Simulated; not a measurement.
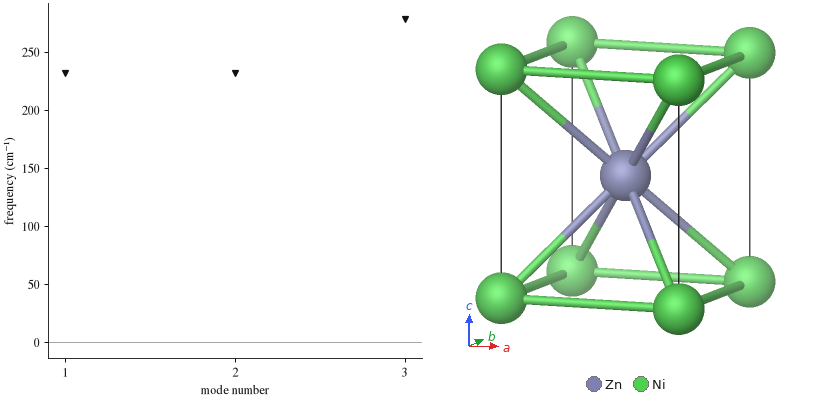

The figure shows the zone-centre optical phonon frequencies (the three acoustic modes are left out) for ZnNi, space group P4/mmm (No. 123). The conventional cell is drawn beside the plot.

The given structure:
```
Zn Ni
1.0
     2.64704    0.00000    0.00000
     0.00000    2.64704    0.00000
     0.00000    0.00000    3.21197
Zn Ni
1 1
Cartesian
  1.3235 1.3235 1.6060
  0.0000 0.0000 0.0000
```

How it was computed, with an electronic-structure code: harmonic phonon frequencies at the zone centre with atoms at rest in the given cell, without the long-range term of polar modes, the three translations left out, imaginary frequencies are negative; plane waves with PAW datasets, Γ-centred k mesh. Level: PBEsol, no spin polarisation.

- wave cutoff: 420 eV
- k mesh: 16×16×14
- occupations: Fermi–Dirac
- smearing width: 0.15 eV
- volume relative to the relaxed cell: 0.98
- phonon method: linear response

This calculation gives: highest mode 278.3 cm⁻¹ and lowest optical mode 232.0 cm⁻¹.

Now the cell is expanded by 4.1 % in volume, to 11.71 Å³/atom, with its shape relaxed. Predict the effect.

The highest mode falls from 278.3 to 255.0 cm⁻¹ (−8.4 %) and the lowest optical mode falls from 232.0 to 213.9 cm⁻¹ (−7.8 %). The shift of the highest mode amounts to a Grüneisen parameter of 2.19.

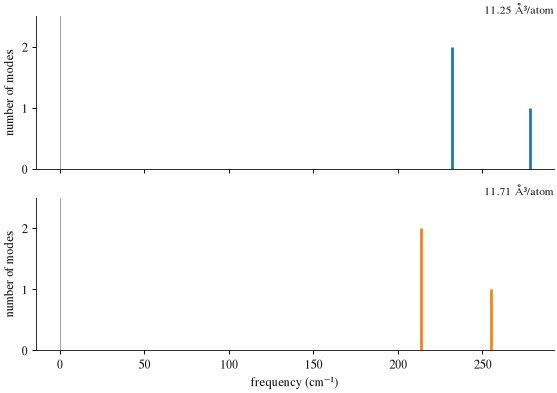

The two results together.

For both, limits of the calculation: metal sensitive to the k mesh; no spin polarisation, a magnetic state may lie lower.

Timing: two timed runs behind this (PBEsol phonon) took 1.9 min of wall time each, on one thread of Arm Neoverse V2. Launch command: `dft run input.yaml --threads 1 --pin off --max-ram 3072MiB --backend cpu --events-out ev --progress --plain --runs-dir out`. The hosts were shared with other jobs. The program was a development build.
